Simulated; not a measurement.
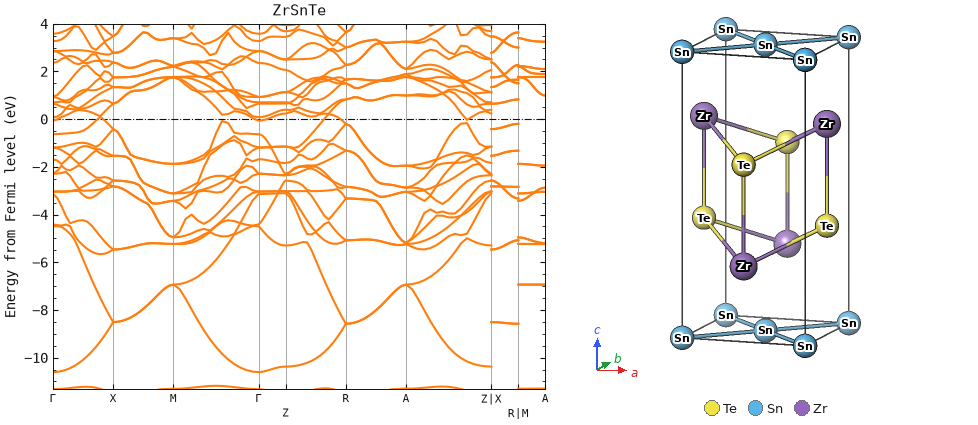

Band structure, beside the structure. Energies are counted from the Fermi level.

System: ZrSnTe, space group P4/nmm, 6 atoms in the cell.

```cif
data_structure
_symmetry_space_group_name_H-M 'P 1'
_symmetry_Int_Tables_number 1
_cell_length_a 4.0971
_cell_length_b 4.0971
_cell_length_c 9.1373
_cell_angle_alpha 90.000
_cell_angle_beta 90.000
_cell_angle_gamma 90.000
_cell_volume 153.38
loop_
_atom_site_label
_atom_site_type_symbol
_atom_site_fract_x
_atom_site_fract_y
_atom_site_fract_z
_atom_site_occupancy
Te1 Te 0.00000 0.50000 0.38059 1
Te2 Te 0.50000 0.00000 0.61941 1
Sn1 Sn 0.50000 0.50000 0.00000 1
Sn2 Sn 0.00000 0.00000 0.00000 1
Zr1 Zr 0.00000 0.50000 0.73643 1
Zr2 Zr 0.50000 0.00000 0.26357 1
```

PBEsol, built-in PAW, no spin polarisation, no spin-orbit coupling, 6×6×3 k mesh, 420 eV cutoff, Fermi-Dirac smearing of 0.05 eV.

Metal, semiconductor or insulator?

Answer. A metal: bands cross the Fermi level along this path.

Which levels at X lie nearest to the Fermi level?

Answer. At X the nearest levels lie 0.42 eV below and 0.64 eV above the Fermi level.

Spin-orbit coupling is left out, which matters for Te and Sn. The bands touch or lie closer than the smearing at an even electron count, and semilocal functionals can close small gaps, so the real material need not be a metal. The PAW data sets were made with another functional. The k mesh is thin for a metal, so its Fermi level is uncertain. The cell is under a strain of +4 % (uniaxial). The cell is at −6 GPa in this functional. The cell comes from a database of computed structures, and whether it is the stable form of this composition wasn't checked. Bands are joined in order of energy, so crossings between the computed points show as kinks or gaps.

Cost: the PBEsol band structure behind this (6 atoms in its input) took 25 s on 2 threads of Arm Neoverse V1, with a peak memory of 0.83 GiB. Launch command: `dft run input.yaml --threads 2 --pin off --max-ram 5632MiB --backend cpu --events-out ev --progress --plain --runs-dir out`. The host was shared with other jobs. The program was a development build.
